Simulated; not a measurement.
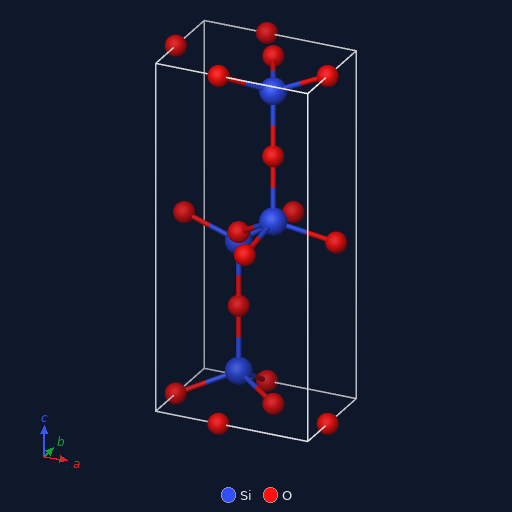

System: SiO₂, space group P6_322 (No. 182). The picture shows the conventional cell.

The given structure:
```xyz
12
Lattice="5.0361 0.0000 0.0000 -2.5180 4.3614 0.0000 0.0000 0.0000 8.5651" Properties=species:S:1:pos:R:3 pbc="T T T"
Si    2.5180    1.4538    8.0259
Si    2.5180    1.4538    4.8217
Si    0.0000    2.9076    0.5392
Si    0.0000    2.9076    3.7433
O    -1.0407    1.8026    0.0000
O     1.0407    1.8026    4.2825
O     2.9546    0.0000    4.2825
O     1.4773    2.5588    0.0000
O    -1.4773    2.5588    4.2825
O     2.5180    1.4538    6.4238
O     0.0000    2.9076    2.1413
O     2.0815    0.0000    0.0000
```

Calculation: third-order Birch-Murnaghan fit to density functional energies at scaled volumes of the given relaxed cell, shape and atoms relaxed at each volume (as far as symmetry leaves them free); energies count from the fitted minimum; plane waves with PAW datasets, Γ-centred k mesh. Level: r2SCAN, no spin polarisation.

wave cutoff 500 eV; k mesh 6×6×4; occupations Gaussian; smearing width 0.02 eV.

Predict the energy above the minimum and pressure against volume. The volume takes the values 13.796, 14.266, 14.736, 15.207, 15.677, 16.147, 16.618, 17.245 Å³/atom.

A third-order Birch–Murnaghan fit gives V0 = 15.66 Å³/atom, B0 = 34.9 GPa and B′ = 4.7. The energy above the minimum is 31.0 meV/atom at volume 13.796 Å³/atom and 14.5 meV/atom at 17.245 Å³/atom; the lowest computed point is at volume 15.677 Å³/atom (0.1 meV/atom). The pressure falls from 6.20 GPa at volume 13.796 Å³/atom to −3.16 GPa at 17.245 Å³/atom, and changes sign near 15.68 Å³/atom.

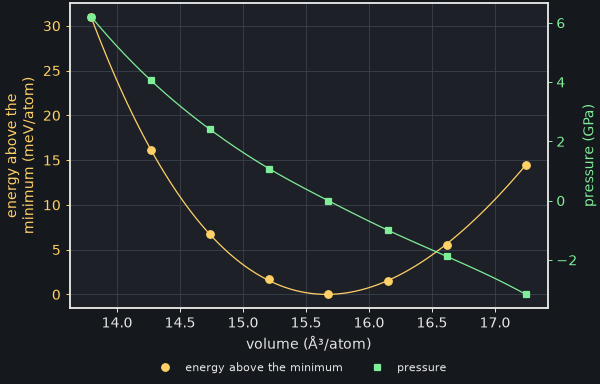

Keep in mind: xc potential rough in thin density.

Wall times with 12 atoms in the input, where recorded: r2SCAN cell relaxation, 1.7 min on 2 threads of Arm Neoverse V2; r2SCAN fixed-volume relaxation (7 runs), 94 s to 3.6 min each on 2 threads of Arm Neoverse V1. Launch command: `dft run input.yaml --threads 2 --pin off --max-ram 5120MiB --backend cpu --events-out ev --progress --plain --runs-dir out`. Each time covers all that its run computed. The hosts were shared, so the times are rough. The program was a development build.
